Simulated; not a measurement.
**Single-point calculation, with input and output: Ru**

Ru (Fm-3m, 1 atom in the cell), computed with DFT PBE, scalar-relativistic, plane waves, PAW, no spin polarisation.

The structure derives from an entry of the Crystallography Open Database. Figures and captions count atoms from 1; the log counts them from 0 in places.

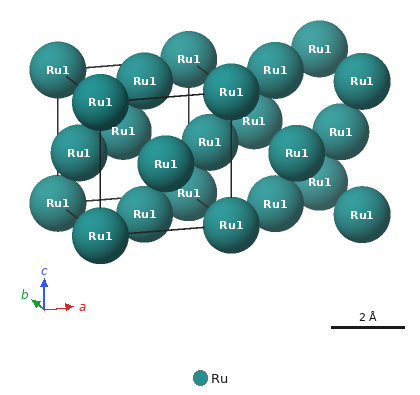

Fig. 1: The structure as given in the input (spheres-only view of the cell 4 times as large as that of the calculation, set on its symmetry axes, repeated 2 × 1 × 1, seen slightly off an axis; atoms are numbered from 1 in the order of the input).

Input file
```yaml
crystal:
  lattice:
    - [0.0, 1.9050840396, 1.9050840396]
    - [1.9050840396, 0.0, 1.9050840396]
    - [1.9050840396, 1.9050840396, 0.0]
  atoms:
    - { symbol: Ru, position: [0.0, 0.0, 0.0] }
basis:
  ecutwfc: 420
kpoints:
  mp_grid: { grid: [18, 18, 18] }
  band_path:
    path:
      - [[0.0, 0.0, 0.0], [0.5, 0.0, 0.5], [0.625, 0.25, 0.625]]
      - [[0.375, 0.375, 0.75], [0.0, 0.0, 0.0], [0.5, 0.5, 0.5], [0.5, 0.25, 0.75], [0.5, 0.0, 0.5]]
    npoints: 14
hamiltonian:
  xc: pbe
scf:
  occupations: { method: gaussian, width: 0.1 }
  n_extra_bands: 6
output:
  forces: true
  stress: true
  eigenvalues: true
  populations: true
  dos: { projected: true, de: 0.02, nscf_kmesh: { grid: [27, 27, 27] } }
  bader: true
  write_density: true
  write_potential: true
  elf: true
  volumetric_format: npy
```

Hardware: 1 thread of Arm Neoverse V1, 112 GiB of memory available, shared host.

Command:
```bash
dft run input.yaml --threads 1 --pin off --max-ram 2560MiB --backend cpu --events-out ev --progress --plain --runs-dir out
```

Output
```
scf.n_extra_bands = 6 over 8 filled bands (N_el = 16.0): the run solves 14 bands
Engine: dft, aarch64-unknown-linux-gnu
Pseudopotentials: kind: paw
Pseudopotential: Ru, paw, valence charge 16, recommended cutoff 420 eV (normal), Ru.paw
Functional definition: PBE
  parameter kappa = 0.804
  parameter beta = 0.06672455060314922
  exchange = pbe_x(kappa = kappa, mu = beta*pi^2/3)
  correlation = pbe_c(beta = beta)
Crystal: 1 atoms, lattice volume = 13.828 Å³
Basis set: ecut = 420 eV, 283 PW (Γ), exchange–correlation on 40×40×40 points (8 copies of the dense FFT grid, shifted against one another)
Bands: 14, of which v1, the nominal top of the filled ones, is band 8 counted from 1 (7 counted from 0)
Symmetry: 48 space group operations
Space group: Fm-3m (ITA 225), of the structure as read, at distance tolerance 2.4e-5 Å
k-points: 195 of 5832
Non-local potential: Ru, projectors of the file, l = 0: 3, l = 1: 2, l = 2: 2, l = 3: 1
PAW form: soft (Blöchl's): semilocal exchange-correlation on the pseudo side does not see the compensation charge
PAW one-centre angular grid: Ru, 590 points (default); XC on 64 Gauss nodes
Initial density: superposition of atomic densities (neutral atoms: chi_scale 0, normalization atom), corrected by the library's trained network
Initial wavefunctions: pseudopotential atomic-orbital guess
Functional: x = pbe(κ = 0.804, μ = 0.2195149727645171), c = pbe(β = 0.06672455060314922)
SCF iter   1: F=—  HF=-5878.580220 eV  |F-HF|=—  |Δ(HF+E_count)|=         —  Δρ=7.52e-3  dr2=2.09e-3  ethr=1.77e-3  ⟨swp⟩=5.3  Hψ=14762  notcnv=0
preconditioner: auto → none  [metal: Δε(μ)=0.028 eV  Ē_g=15.303 eV  σ=0.100 eV  W_gap=0.15  n_scr=0 (ndim 8)  ℏωp=28.2 eV  f_vac=0.000  D(μ)=1.02/eV (n_scr^D=14)]
SCF iter   2: F=—  HF=-5878.579832 eV  |F-HF|=—  |Δ(HF+E_count)|=   3.88e-4  Δρ=3.87e-3  dr2=5.52e-4  ethr=1.31e-5  ⟨swp⟩=2.2  Hψ=5483  notcnv=0  defer=3
SCF iter   3: F=—  HF=-5878.579840 eV  |F-HF|=—  |Δ(HF+E_count)|=   8.65e-6  Δρ=1.61e-3  dr2=8.12e-5  ethr=3.45e-6  ⟨swp⟩=2.7  Hψ=3886  notcnv=0  defer=3
SCF iter   4: F=—  HF=-5878.579871 eV  |F-HF|=—  |Δ(HF+E_count)|=   3.07e-5  Δρ=2.49e-4  dr2=7.20e-6  ethr=5.08e-7  ⟨swp⟩=1.4  Hψ=2714  notcnv=0  defer=3
SCF iter   5: F=—  HF=-5878.579869 eV  |F-HF|=—  |Δ(HF+E_count)|=   1.75e-6  Δρ=3.40e-5  dr2=1.10e-7  ethr=4.50e-8  ⟨swp⟩=2.5  Hψ=3912  notcnv=0  defer=3
SCF iter   6: F=-5878.579869 eV  HF=-5878.579869 eV  |F-HF|=6.02e-9  |Δ(HF+E_count)|=   8.67e-9  Δρ=8.17e-6  dr2=8.21e-9  ethr=6.25e-10  ⟨swp⟩=9.3  Hψ=14801  notcnv=0
SCF 1 converged in 6 iterations: F = -5878.579869 eV  dr2 = 8.21e-9
  greatest PAW one-centre occupation: 0.998 electrons in one spin orbital (limit 2), on the Ru atom at site 0 (counted from 0), in its partial waves of l = 0
```

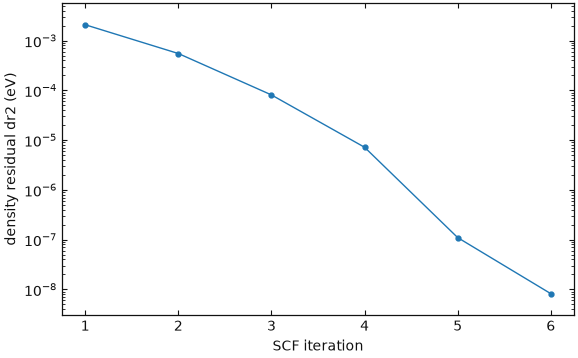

Fig. 2: Convergence of the self-consistent field: density residual dr2 against the SCF iteration. The residual falls at every step.

```
NSCF: frozen V_eff on 86 k-points
NSCF: frozen V_eff on 560 k-points
SCF converged after 6 iterations
Free energy (F): -5878.579869 eV
Harris-Foulkes:  -5878.579869 eV  (|F-HF|=6.02e-9)
Internal energy: -5878.574776 eV  (E = F + TS)
E sigma→0 (E₀):  -5878.577323 eV
Entropy (-TS):   -0.005093 eV (-5.093 meV/atom)
Fermi energy:    22.879636 eV
--- Per-component energies (eV) ---
  E_band       = -60.182289
  E_kinetic    = 513.847368
  E_local      = -1276.516004  (includes V_loc(G=0)·N_el)
  E_nonlocal   = 343.106467
  E_hartree    = 410.050793
  E_xc         = -190.430037
  E_vxc        = -239.067271  (∫ρ·V_xc dr)
  E_paw        = -3460.723211  (= ΣΔE_a)
  E_vpaw       = -221.657942  (= ΣTr[D̂ρ^β])
  E_aug_tail   = -0.000195  (compensation charges beyond the density's cutoff)
  E_ewald      = -2217.909957
  E_smearing   = -0.005093  (= −TS)
  E_closure    = -0.000000  (closes the sum)
  Σ components = -5878.579869   (vs F -5878.579869, Δ=0.00e0)
--- Forces (eV/Å), atoms counted from 1 ---
  atom   1  Ru    -0.00000000     0.00000000     0.00000000
  max |Σ_I F_I| component: 6.78e-32 eV/Å
--- Stress (GPa, compression-positive) ---
        0.016437       0.000000       0.000000
       -0.000000       0.016437       0.000000
        0.000000       0.000000       0.016437
  P = ⅓ Tr σ = 0.0164 GPa (0.164 kbar)
--- Band table (eV; the first three rows and the last of 195) ---
  k-point 0: bands = ["-50.0721", "-19.4786", "-19.4786", "-19.4786", "15.1216", "20.4043", "20.4043", "20.4043", "22.7878", "22.7878", "37.7889", "43.2895", "43.2895", "43.2895"]
  k-point 1: bands = ["-50.0671", "-19.5102", "-19.4827", "-19.4827", "15.2511", "20.3366", "20.4590", "20.4590", "22.7529", "22.7529", "38.0021", "42.6827", "43.4977", "43.4977"]
  k-point 2: bands = ["-50.0527", "-19.6010", "-19.4946", "-19.4946", "15.6215", "20.1668", "20.6018", "20.6018", "22.6766", "22.6766", "38.5850", "41.4005", "44.1004", "44.1004"]
  k-point 194: bands = ["-49.8488", "-20.1890", "-20.0884", "-19.8563", "18.0561", "19.0641", "20.0840", "22.5260", "25.1170", "32.5433", "33.9227", "34.7954", "36.4805", "47.5878"]
--- Löwdin populations: 1 site ---
  site symbol       q [e]
     0     Ru     15.9105
  spilling = 0.005592 (of n_electrons = 16.000000)
--- Bader charges: 1 site ---
  site symbol  charge [e]  shift [e]
     0     Ru      0.0000     0.0000
  estimated error of the sums over rays = 6.6e-7 e
```

File bader_charges.tsv
```
# site	symbol	x_ang	y_ang	z_ang	partial_charge_e	electrons	volume_ang3	relative_density_drop	shared_charge_e	partial_wave_shift_e
# quadrature_error_electrons = 6.6e-7
0	Ru	0.0000	0.0000	0.0000	0.00000	44.00000	13.83	-	0.00000	0.00000
```

File populations.tsv
```
# site	symbol	l	j	q
# orbitals = lowdin
# n_electrons = 16.000000
# spilling = 0.005592
0	Ru	0_4S	-	1.957669
0	Ru	0_5S	-	0.787527
0	Ru	1_4P	-	5.994022
0	Ru	2_4D	-	7.171309
```

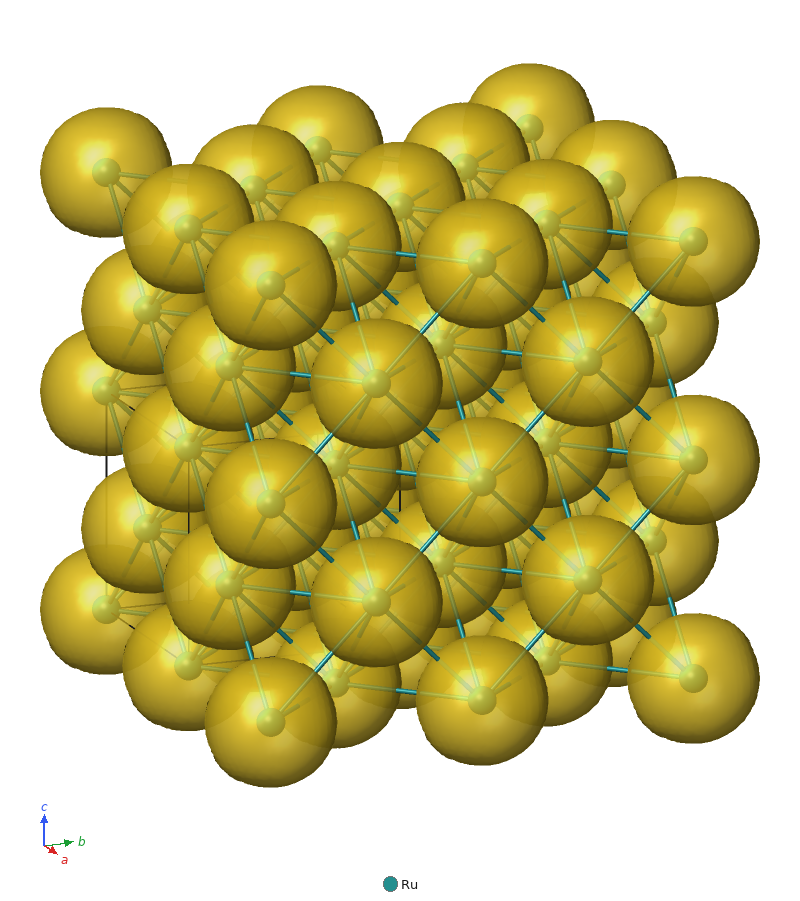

Fig. 3: Isosurface of the valence electron density at 0.5 e/Å³ (yellow), seen slightly off an axis. Sticks mark near contacts. The outline is the cell set on symmetry axes. At this value the density breaks into separate islands; it holds about 80 % of the electrons treated as valence (semicore included). It is pinched off along the Ru–Ru (2.69 Å) contacts. On the grid the lowest density along these lines, outside the cores, is 0.39 e/Å³ (Ru–Ru, 2.69 Å). The plotted fields are those of the smooth pseudo-waves, so they aren't physical inside the PAW spheres.

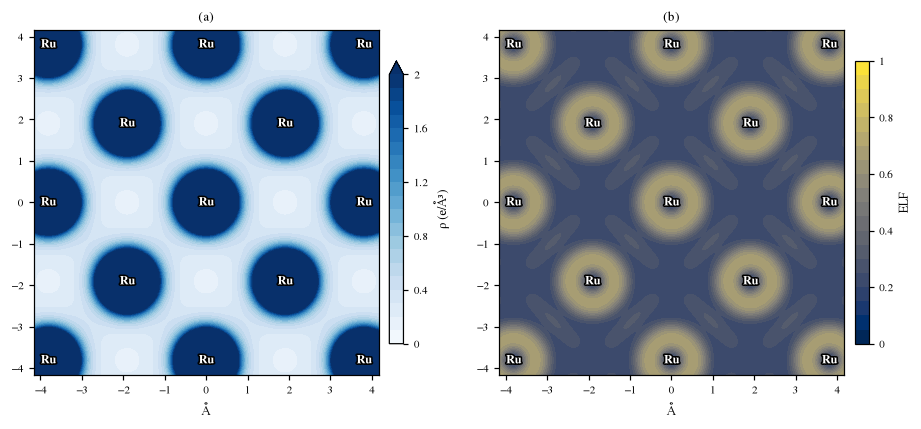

Fig. 4: (a) valence charge density (pseudo); (b) ELF on the (100) plane of the conventional cell. Atoms in the plane: Ru. Ru–Ru (2.69 Å): ρ at the midpoint is about 0.39 e/Å³; the ELF is about 0.30 at the midpoint (no localised pair between them). Away from the nuclei the density in this plane falls to 0.18 e/Å³ at its lowest. The strong features right at Ru lie inside the PAW spheres (semicore, d or f shells) and say nothing about bonding.

Results in brief

| quantity | value |
| --- | --- |
| outcome | converged |
| space group (tolerance 0.01 Å) | Fm-3m (225) |
| electrons treated | 16 |
| free energy | −5878.5799 eV |
| Fermi energy | 22.880 eV |
| gap on the k-point mesh | none (metallic) |
| pressure | 0.02 GPa |
| largest force (length of the vector) | under 0.001 eV/Å |
| wall time | 10 s |
| peak memory | 0.31 GiB |
